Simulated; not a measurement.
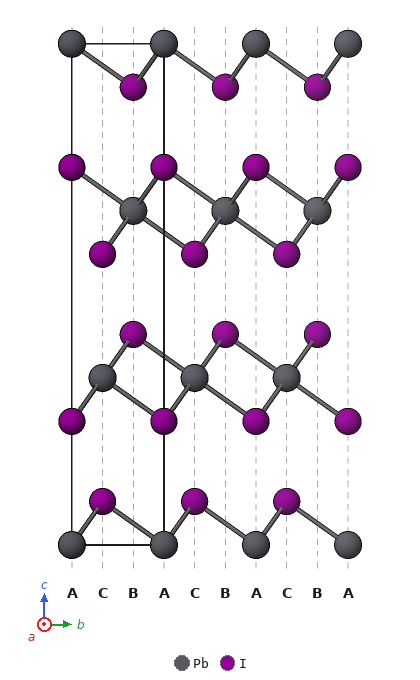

Projection along an edge of the hexagonal mesh, stacking direction c upwards. The dashed lines mark the three columns A (0, 0), B (1/3, 2/3) and C (2/3, 1/3). The sequence starts with the first layer at or above the cell's origin.

System PbI₂ (space group R-3m, No. 166); source of the atomic positions: the end point of a relaxation with DFT PBEsol, scalar-relativistic, plane waves, PAW.

**Read off the stacking sequence over one period.**

Pb(A) – I(C) – I(A) – Pb(C) – I(B) – I(C) – Pb(B) – I(A) – I(B) (nine layers in 21.43 Å).

**How are the I layers alone stacked?**

I layers alone: CABCAB, the cubic close-packed type.

**Which positions between or in the I layers do the other atoms fill?**

Pb: three octahedral sites (per hexagonal cell). Three of the six gaps between I layers are empty, 3.42 Å wide.

**What short polytype symbol fits?**

Polytype symbol 3R, the symbol of a layered MX2 polytype (number of slabs in the repeat and lattice).

Timing: the PBEsol cell relaxation behind this (3 atoms in its input) took 42 s of wall time on one thread (processor not recorded). The program was a development build.
